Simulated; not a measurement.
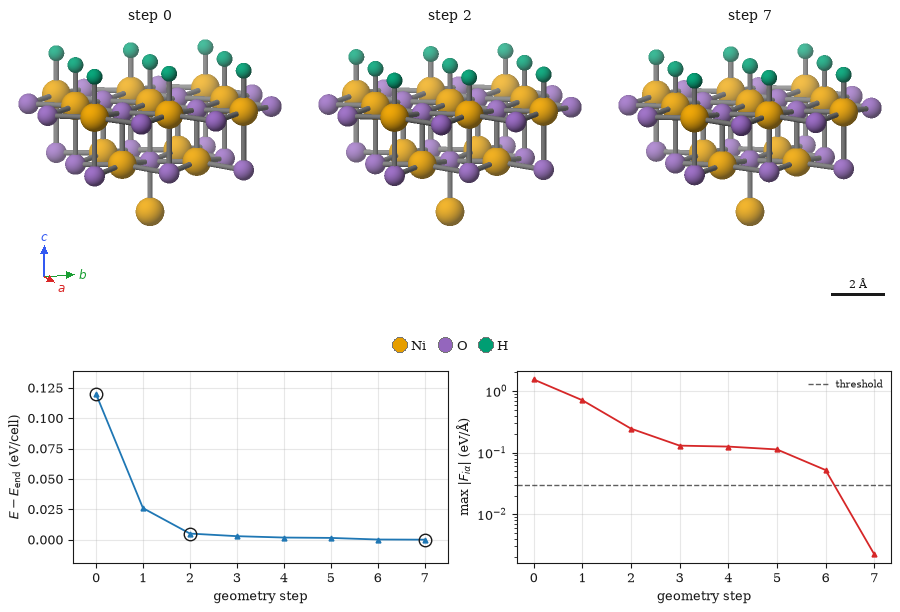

Frames of a constrained relaxation of a slab of composition Ni4HO4 (cut from the Fm-3m phase), marked on the history of the run. The picture is a ball-and-stick view of the atoms within 5.8 Å of the atom that moves most (axes of the 3 × 3 repeat of the cell, outlined in the plane, without the vacuum), seen slightly off an axis.

Case: H put at a top Ni site. The slab is the (1 0 0) face of NiO with H on it. 4 atoms are held fixed.

All numbers below come from DFT PBEsol, scalar-relativistic, plane waves, PAW.

Input file:
```yaml
crystal:
  lattice:
    - [2.910532267, 0.0, 0.0]
    - [0.0, 2.910532267, 0.0]
    - [0.0, 0.0, 25.1741713086]
  atoms:
    - { symbol: Ni, position: [0.5, 0.5, 0.3376476586], spin: 1.31 }
    - { symbol: O, position: [0.0, 0.0, 0.3376476586] }
    - { symbol: Ni, position: [0.0, 0.0, 0.4194003836], spin: -0.47 }
    - { symbol: O, position: [0.5, 0.5, 0.4194003836] }
    - { symbol: Ni, position: [0.5, 0.5, 0.5024088134], spin: -1.27 }
    - { symbol: O, position: [0.0, 0.0, 0.495988622], spin: -0.14 }
    - { symbol: Ni, position: [0.0, 0.0, 0.5852011284], spin: 1.12 }
    - { symbol: O, position: [0.5, 0.5, 0.5814474014] }
    - { symbol: H, position: [0.0, 0.0, 0.6471694046], spin: 1.0 }
basis:
  ecutwfc: 420
kpoints:
  mp_grid: { grid: [10, 10, 1] }
hamiltonian:
  xc: pbesol
scf:
  occupations: { method: gaussian, width: 0.1 }
output:
  forces: true
  eigenvalues: true
  populations: true
  write_density: true
  write_potential: true
  elf: true
  volumetric_format: npy
magnetization:
  spin_polarized: true
relax:
  adjacent_minimum: "off"
  f_tol: 0.03
  max_steps: 70
  constraints: [{ sites: [0, 1, 2, 3] }]
efield:
  axis: 3
  dipole_correction: true
  ramp_width: 0.04
```

Run as
```bash
dft run input.yaml --threads 2 --pin off --max-ram 5120MiB --backend cpu --events-out ev --progress --plain --runs-dir out
```

What happens along the run?

H9 moves most: 0.15 Å along the normal (−c). Largest moves by element: H 0.15 Å, O 0.06 Å, Ni 0.02 Å. The lattice vectors keep their values. Near-neighbour distances that change, for instance: Ni7–H9 1.560 → 1.428 Å, O6–Ni7 2.246 → 2.178 Å, Ni3–O6 1.928 → 1.974 Å, Ni5–O8 1.990 → 1.959 Å. Among the angles between lasting bonds that change: Ni5–O6–Ni5 171.0° → 174.9°. Over 7 geometry steps the energy falls by 0.120 eV per cell of the calculation. The largest force component left free by the constraints goes from 1.5 to 0.0022 eV/Å. From step 0 to 2: H9 moves most (0.14 Å), energy −0.115 eV per cell of the calculation. From step 2 to 7: O6 moves most (0.03 Å), energy −5.0 meV per cell of the calculation.

Limits of the set-up: the periodic images lie only 2.9 Å apart, so the values are limited by the cell's size.

Time and hardware: the PBEsol relaxation behind this (9 atoms in its input) took 5.2 min (wall time) on 2 threads of Arm Neoverse V2, with a peak memory of 0.82 GiB. The host was shared, and the program was a development build.
